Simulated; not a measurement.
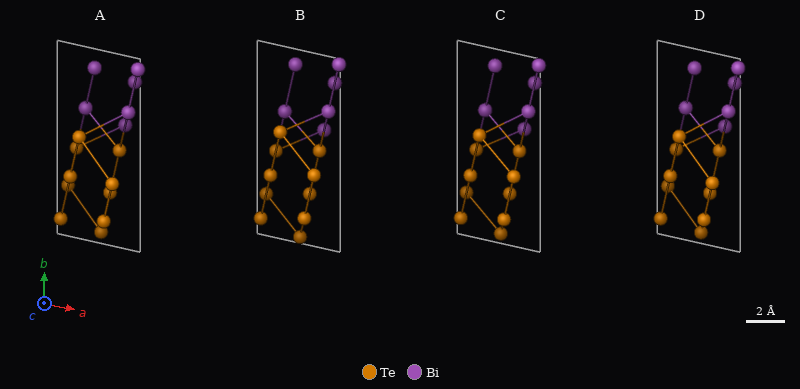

4 geometries from one relaxation of a slab of composition Bi3Te5 (cut from the R3m phase), in shuffled order. Style: ball-and-stick. Shown: the cell of the calculation, outlined in the plane, without the vacuum, along the c axis.

Case: (1 0 1) slab, atoms relaxed. The slab is the (1 0 1) face of Bi2Te3.

The calculation used DFT PBE, scalar-relativistic, plane waves, PAW. (plane-wave cutoff 420 eV; k-point mesh 8 × 4 × 1; occupations gaussian; smearing width 0.1 eV; no spin polarisation; dipole correction; atoms relaxed in a fixed cell; force threshold 0.02 eV/Å; at most 60 steps)

> Put them in the order of the run, from the start to the converged end.

B, C, D, A. They are steps 0, 1, 3, 8, at +1.505 eV per cell of the calculation, +0.642 eV per cell of the calculation, +0.164 eV per cell of the calculation relative to the last. The largest moves relative to the structure's centre, 0.48 Å, are those of Te atoms. By element the largest moves are Te 0.48 Å, Bi 0.29 Å. The cell doesn't change. Near-neighbour distances that change, for instance: Te–Te 3.270 → 2.745 Å, Bi–Te 3.149 → 3.565 Å, Bi–Te 3.149 → 3.465 Å, Bi–Bi 3.404 → 3.088 Å. Bond angles that change, for instance: Te–Te–Bi 91.6° → 100.3°, Te–Bi–Bi 93.6° → 101.0°, Te–Te–Bi 91.6° → 97.9°. The energy falls by 1.505 eV per cell of the calculation in 8 geometry steps. Largest force component: 0.89 eV/Å at the start, 0.013 eV/Å at the end. The run took 61 min on 2 threads of Arm Neoverse V1, on a shared host, peak memory 3.4 GiB.
